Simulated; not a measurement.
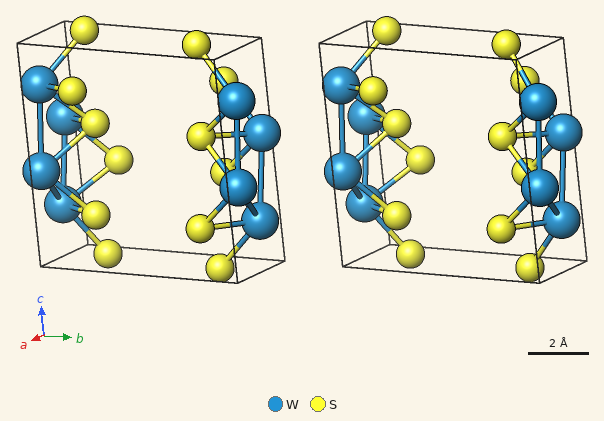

Two geometries of a defect cell of composition W2S5 (cell charge −2) (coarse preliminary run), drawn at one scale. One is the start of a relaxation, the other its converged end. The picture is a ball-and-stick view of the cell of the calculation, seen slightly off an axis.

These are results of DFT PBE, scalar-relativistic, plane waves, PAW, not measurements. Settings: plane-wave cutoff 420 eV; k-point mesh 1 × 1 × 1; occupations gaussian; smearing width 0.01 eV; collinear spin; atoms relaxed in a fixed cell; force threshold 0.025 eV/Å; at most 45 steps.

Which one is relaxed?

The left one is the relaxed one. Case: W vacancy (site a), charge -2, atoms relaxed at the host's cell. After 8 accepted moves (10 points after the start) the energy has fallen by 0.156 eV per cell of the calculation. Largest force component: 0.76 eV/Å at the start, 0.019 eV/Å at the end. The line search rejected the trial steps at points 1, 8 of the run, counted from 0. An S atom moves most: 0.29 Å along [3 −2 0]. Largest moves by element: S 0.29 Å, W 0.04 Å. The cell doesn't change. Near-neighbour distances that change, for instance: W–W 2.951 → 3.002 Å, S–W 2.408 → 2.456 Å, S–W 2.413 → 2.387 Å, S–W 2.418 → 2.442 Å. Bond angles that change, for instance: W–S–W 96.2° → 91.5°. The program noted that the starting moments weren't kept. Cost: 25 s on 4 threads of Arm Neoverse V2, on a shared host, peak memory 0.52 GiB.

Limits of the set-up: the periodic images lie only 5.5 Å apart, so the values are limited by the cell's size; the cell is charged, on a uniform background, and energies carry no finite-size correction.
